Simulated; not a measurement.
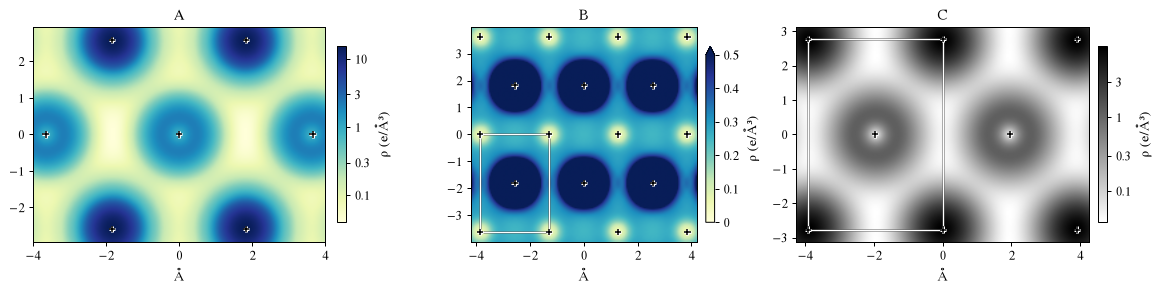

The valence charge density (pseudo) of 3 systems, each on a plane through atoms (crosses mark nuclei in the plane).

Method: DFT, PBEsol, PAW with the program's default frozen-core files, scalar-relativistic; relaxation of cell and atoms.

System 1: TlBr, the (101̄) plane of the conventional cell. Space group Pm-3m.

System 2: BeNi, the (110) plane of the conventional cell. Space group Pm-3m; a cell that goes back to a database of computed crystals (as listed there, or changed since), not necessarily the ambient phase; computed pressure about 4 GPa in this cell; computed without spin polarisation.

```
CELL_PARAMETERS angstrom
2.56683 0.00000 0.00000
0.00000 2.56683 0.00000
0.00000 0.00000 2.56683
ATOMIC_POSITIONS crystal
Be 0.00000 0.00000 0.00000
Ni 0.50000 0.50000 0.50000
```

System 3: RbAu, the (11̄0) plane of the conventional cell. Space group Pm-3m; computed pressure about 10 GPa in this cell.

```
CELL_PARAMETERS angstrom
3.65411 0.00000 0.00000
0.00000 3.65411 0.00000
0.00000 0.00000 3.65411
ATOMIC_POSITIONS crystal
Rb 0.50000 0.50000 0.50000
Au 0.00000 0.00000 0.00000
```

Match each panel to its system.

Answer. Panel A is system 3, RbAu: the plane holds Rb and Au. Rb–Au (3.16 Å): the density is about 0.14 e/Å³ at the midpoint. Panel B is system 2, BeNi: the plane holds Be and Ni. Be–Ni (2.22 Å): ρ is about 0.38 e/Å³ halfway. Panel C is system 1, TlBr: the plane holds Tl and Br. Tl–Br (3.39 Å): the density is about 0.11 e/Å³ at the midpoint.

Cost: 3 timed runs behind this (PBEsol relaxation; inputs of 2 atoms) took 15 to 31 s of wall time each, on one thread of Arm Neoverse V1. Launch command: `dft run input.yaml --threads 1 --pin off --max-ram 3072MiB --backend cpu --events-out ev --progress --plain --runs-dir out`. The hosts were shared with other jobs. The program was a development build.
